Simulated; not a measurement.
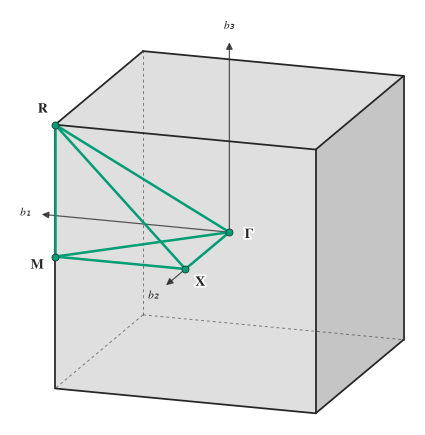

Crystal: Ba₃PbO, coordinates from a relaxation with DFT PBE, scalar-relativistic, plane waves, PAW. The figure shows the first Brillouin zone with its special points and a band path. Geometry calculated from the standardised cell; symmetry tolerance 0.002 Å.

Labels and path follow the convention of Hinuma et al. (2017), as computed by seekpath; the arrows show the directions of the reciprocal primitive vectors b₁, b₂, b₃.

What lattice type do the shape and the labels point to?

Answer. A simple cubic lattice (cP; extended symbol cP2). The zone is a cube: 6 faces (6 with 4 edges), 12 edges, 8 vertices.

In which order does the conventional band path visit the special points?

Answer. Γ–X–M–Γ–R–X | R–M

The PBE cell relaxation behind this (5 atoms in its input) took 38 s on one thread (processor not recorded). The program was a development build.
